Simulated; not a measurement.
System: Ti, space group P6_3/mmc (No. 194).

Structure:
```yaml
crystal:
  lattice:
    - [-2.93846, 0.00000, 0.00000]
    - [-1.46923, -2.54478, 0.00000]
    - [0.00000, 0.00000, 13.95190]
  atoms:
    - { symbol: Ti, position: [0.33333, 0.33333, 0.74998] }
    - { symbol: Ti, position: [0.33333, 0.33333, 0.08332] }
    - { symbol: Ti, position: [0.33333, 0.33333, 0.41665] }
    - { symbol: Ti, position: [0.66667, 0.66667, 0.91665] }
    - { symbol: Ti, position: [0.66667, 0.66667, 0.24998] }
    - { symbol: Ti, position: [0.66667, 0.66667, 0.58332] }
```

Computed with an electronic-structure code: rigid slide of a crystal across a plane by tilting cell vector c, one fault a cell, unrelaxed, by plane-wave density functional theory with PAW datasets, free energies less that of the undisturbed cell; scalar-relativistic. Level: PBE, no spin polarisation.

wave cutoff 420 eV; k mesh 23×23×5; occupations Gaussian; smearing width 0.15 eV; k shift (0, 0, 0) (mesh steps); start relaxed; height of the cut 0 (fraction of cell vector c); slip vector (1, 0) (multiples of cell vectors a and b).

The points at slip 0.6 and 0.8 follow from computed ones by symmetry.

Describe the result: the fault energy and shear traction against slip. The slip takes the values 0.0, 0.1, 0.2, 0.3, 0.4, 0.5, 0.6, 0.8.

The highest fault energy among the points, a lower bound to the barrier to rigid slip along this vector, is 639 mJ/m² at slip 0.5; no local minimum, hence no metastable fault, shows among the points. The shear traction goes from 0.00 GPa at slip 0.0 to −7.00 GPa at 0.8, not monotonically, with a high of 7.00 GPa at 0.2.

| slip (fraction of the slip vector) | fault energy (mJ/m²) | shear traction (GPa) |
| --- | --- | --- |
| 0.0 | 0.0 | 0.00 |
| 0.1 | 68.7 | 4.54 |
| 0.2 | 246.2 | 7.00 |
| 0.3 | 443.6 | 5.91 |
| 0.4 | 583.7 | 3.56 |
| 0.5 | 639.2 | 0.00 |
| 0.6 | 583.7 | −3.56 |
| 0.8 | 246.2 | −7.00 |

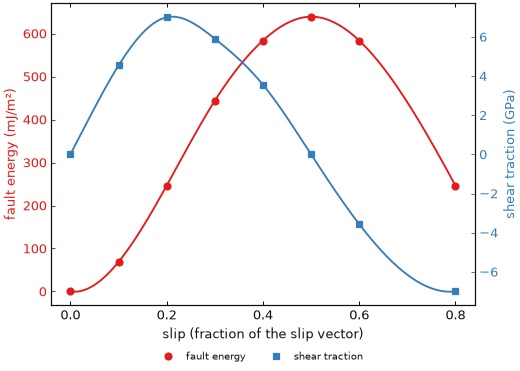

Time and hardware: 6 of the runs behind this (PBE single point; inputs of 6 atoms) took 12 s to 2.4 min of wall time each (median 91 s), on 2 threads of Intel Xeon 6975P-C (Granite Rapids). Launch command: `dft run input.yaml --threads 2 --pin off --max-ram 5120MiB --backend cpu --events-out ev --progress --plain --runs-dir out`. The hosts were shared, so the times are rough. The program was a development build.
